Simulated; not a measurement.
Scan of the smearing width.
- system: BaAlSi (P-6m2, 3 atoms in the cell)
- method: unnamed code, DFT PBE, scalar-relativistic, plane waves, PAW; cutoff 420 eV, 12×12×8 k-mesh, Fermi–Dirac smearing
ΔE is the free energy less its value at the smallest setting, 0.01 eV.
Dashed lines or grey bands mark the tolerance: 1 meV/atom and 0.1 GPa.
On logarithmic panels, open markers lie below the reference value and filled ones above.
Values: 0.5 eV, 0.2 eV, 0.05 eV and 0.01 eV.

Question: How do the results converge (to 1 meV/atom and 0.1 GPa)?

Answer: The free energy at the last setting but one, 0.05 eV, is still more than 1 meV/atom from the smallest setting's value, so the scan doesn't show it converged. It is off by 200 meV/atom at 0.5 eV, 34 meV/atom at 0.2 eV and 1.7 meV/atom at 0.05 eV (always below it). The pressure is within 0.1 GPa of the smallest setting's value from 0.2 eV down. It is 0.35 GPa at 0.5 eV and −0.14 GPa at 0.01 eV. The free energy falls with the width because it holds the −TS term of the fractional occupations.

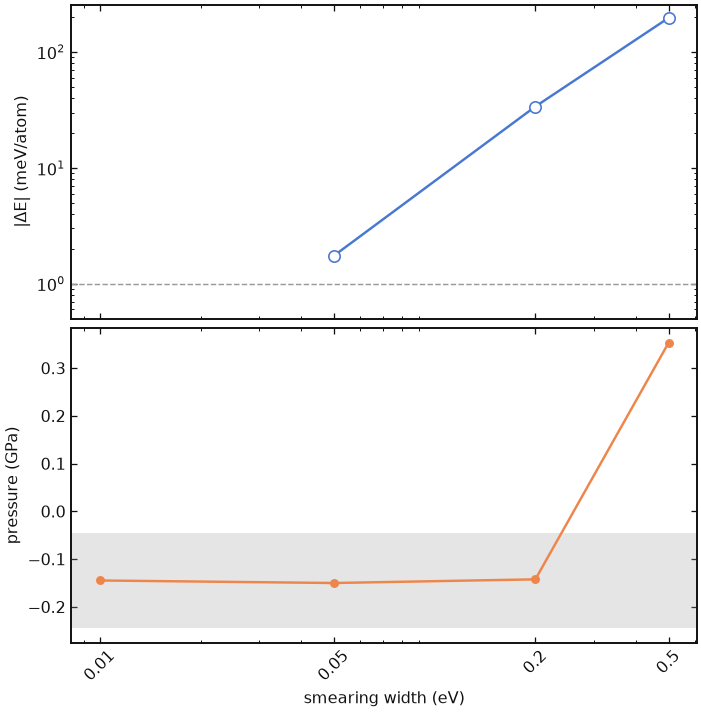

Timing: 4 timed runs behind this (PBE single point; inputs of 3 atoms) needed 5.4 to 7.8 s of wall time each, on 2 threads (processor not recorded). The program was a development build.
